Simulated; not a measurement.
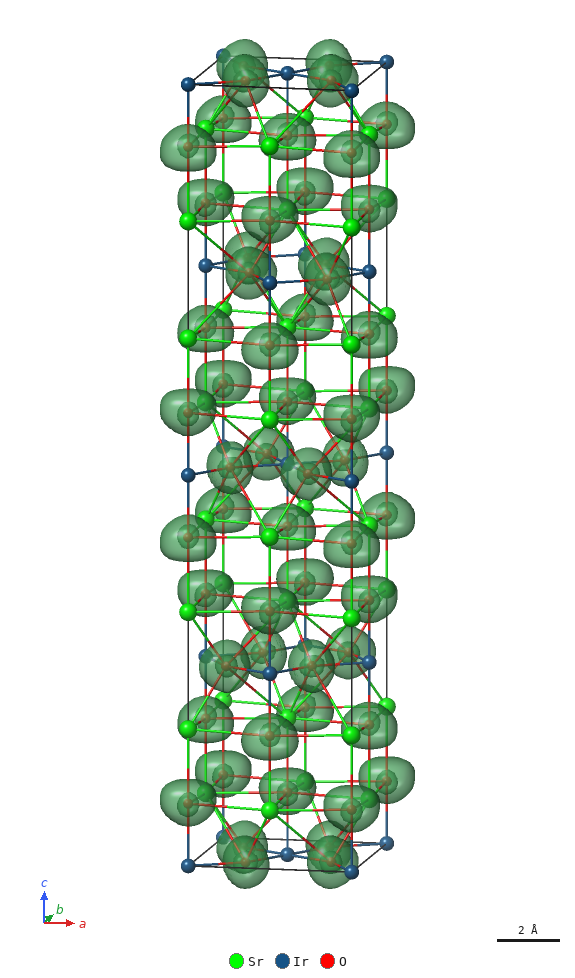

The picture shows: Sr$_{2}$IrO$_{4}$. Isosurface of the ELF at 0.7 (green), seen slightly off an axis. Core shells and regions of very low density are left out. Sticks mark near contacts.

Space group I4₁/acd; computed without spin polarisation.

Level of theory: DFT PBEsol, scalar-relativistic, plane waves, PAW.

In a PAW calculation such maps are meaningful between the atoms, not at the nuclei.

> Identify the bonds, lone pairs and shells in this picture.

The ELF exceeds this value in 32 regions wrapped around O (the valence shell of each), counted in one cell of 56 atoms. Any copies at cell faces, edges or corners count once.

Values along some short contacts:
Ir–O (1.97 Å): the ELF peaks at about 0.80 in the valence shell of O, 0.6 Å from its nucleus, and is about 0.15 at the midpoint; no shared electron pair shows on this line. Sr–O (2.42 Å): the ELF is about 0.10 at the midpoint: no localised pair shows between them.

> Metal or insulator at this level of theory?

It has no gap at the Fermi level in this calculation; for some compounds with open d or f shells that is a failure of the functional, or of the magnetic order tried, and not a property.

Timing: a run of the PBEsol cell relaxation behind this (28 atoms in its input) took 5.6 min of wall time on 8 threads of Intel Xeon Platinum 8488C (Sapphire Rapids), with a peak memory of 5.1 GiB. Command: `dft run input.yaml --threads 8 --pin off --max-ram 22528MiB --backend cpu --events-out ev --progress --plain --runs-dir out`. The host was shared, and the program was a development build.
